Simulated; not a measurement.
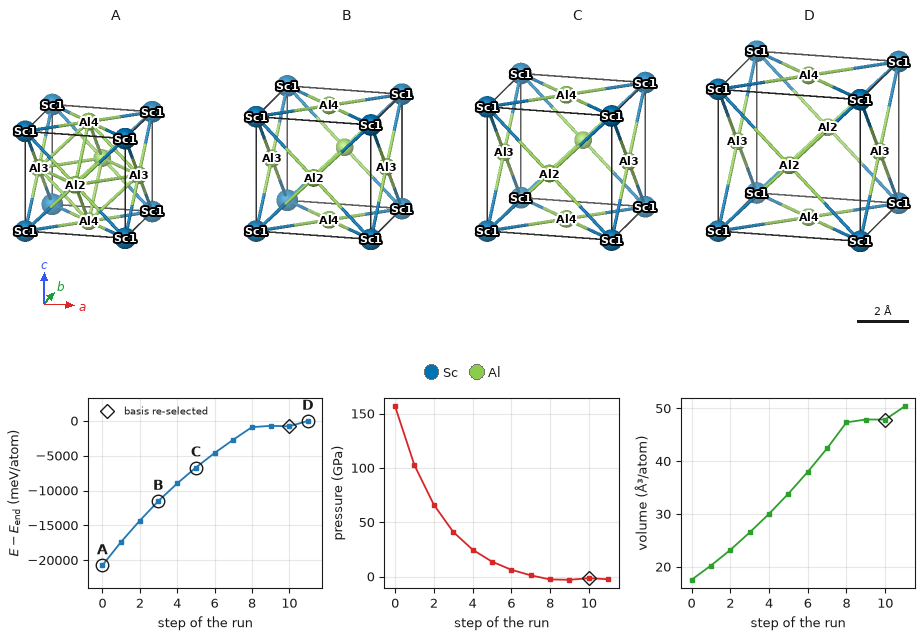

Frames of a relaxation of solid ScAl3 (set up in Pm-3m) (cell charge +10), marked on the history of the run. The picture is a ball-and-stick view of the cell of the calculation, seen slightly off an axis.

Theory: DFT r2SCAN, scalar-relativistic, plane waves, PAW; settings changed.

Input
```yaml
crystal:
  lattice:
    - [4.1242560139, 0.0, 0.0]
    - [0.0, 4.1242560139, 0.0]
    - [0.0, 0.0, 4.1242560139]
  atoms:
    - { symbol: Sc, position: [0.0, 0.0, 0.0] }
    - { symbol: Al, position: [0.5, 0.0, 0.5] }
    - { symbol: Al, position: [0.0, 0.5, 0.5] }
    - { symbol: Al, position: [0.5, 0.5, 0.0] }
basis:
  ecutwfc: 500
kpoints:
  mp_grid: { grid: [10, 10, 10] }
hamiltonian:
  xc: r2scan
scf:
  occupations: { method: gaussian, width: 0.1 }
  max_iter: 75
output:
  forces: true
  eigenvalues: true
  stress: true
relax:
  adjacent_minimum: "off"
  f_tol: 0.008
  max_steps: 50
  cell: { stress_tol: 0.08, p_target: -3.0 }
total_charge: 10
```

Run as
```bash
dft run input.yaml --threads 1 --pin off --max-ram 2560MiB --backend cpu --events-out ev --progress --plain --runs-dir out
```

> Describe the path.

The run was cut off at its time limit before the relaxation converged, so the last structure is only a point on the way. The input was poor on purpose: a charge that the system can't hold. The atoms keep their places relative to the cell (all moves are under 0.005 Å). Cell: a = b = c 4.124 → 5.862 Å (+42.1 %). Volume +187.2 %. Near-neighbour distances that change, for instance: Al2–Al3 2.916 → 4.145 Å, Sc1–Al2 2.916 → 4.145 Å. The space group stays Pm-3m (No. 221). Over 10 accepted moves (11 points after the start) the energy rises by 20740 meV per atom. With the target pressure of -3 GPa, the enthalpy E + pV changes by +20125 meV per atom. All forces vanish by symmetry, so only the cell relaxes. The pressure goes from 156.65 to −2.48 GPa. The SCF was repeated once at an unchanged geometry on a basis and grid sized afresh for the cell, which shifted the energy by 60.7 meV per atom at most. Energy changes below include the shifts from bases selected anew. From step 0 to 3: volume +51.1 %, energy +9252 meV per atom. From step 3 to 5: volume +27.7 %, energy +4790 meV per atom. From step 5 to 11: volume +48.8 %, energy +6699 meV per atom.

Limits of the set-up: the cell is charged, on a uniform background, and energies carry no finite-size correction.

The run behind this (4 atoms in its input) was stopped at its time limit after 2.7 min of wall time on one thread of Intel Xeon Platinum 8259CL (Skylake/Cascade Lake), with a peak memory of 0.95 GiB. The host was shared, and the program was a development build.
